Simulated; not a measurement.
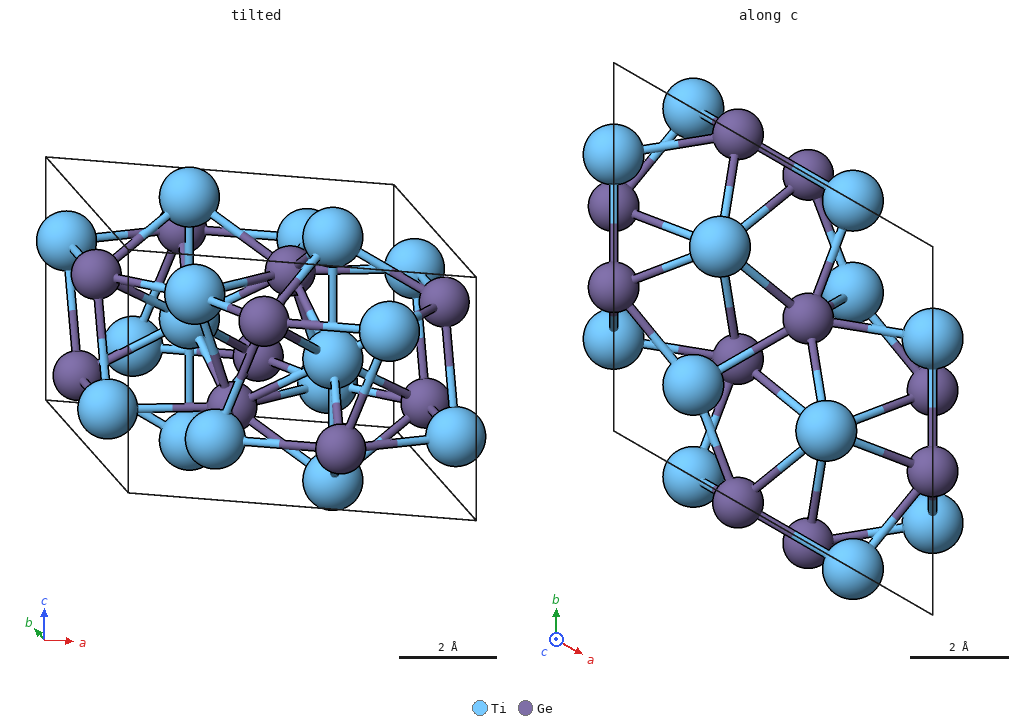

Crystal structure, ball-and-stick style, seen slightly off an axis and along the c axis. Atoms at the boundary of the conventional unit cell (the box) are drawn once for each face, edge or corner they touch.

Description:

- This is Ti5Ge3.
- The lattice is primitive hexagonal and the space group P6_3/mcm (No. 193).
- There are 16 atoms in the cell: 10 Ti, 6 Ge.
- Ge is linked to nine Ti at about 2.6 to 2.8 Å. Ti takes two kinds of site: 4d with six Ge and two Ti (about 2.7 Å to Ge, 2.6 Å to Ti); 6g with five Ge at about 2.6 to 2.8 Å. Some metal-metal contacts may not be counted.
- The bonds build a three-dimensional framework.

Starting structure: a structure as deposited in the Crystallography Open Database. The atoms were relaxed in a fixed cell with the program, DFT, PBE, plane-wave PAW, scalar-relativistic, frozen cores.

Run time: the run behind this (16 atoms in its input) took 53 s of wall time on one thread of AMD EPYC 9R45 (Zen 5), with a peak memory of 0.95 GiB. The host was shared, so the time is rough. The program was a development build.
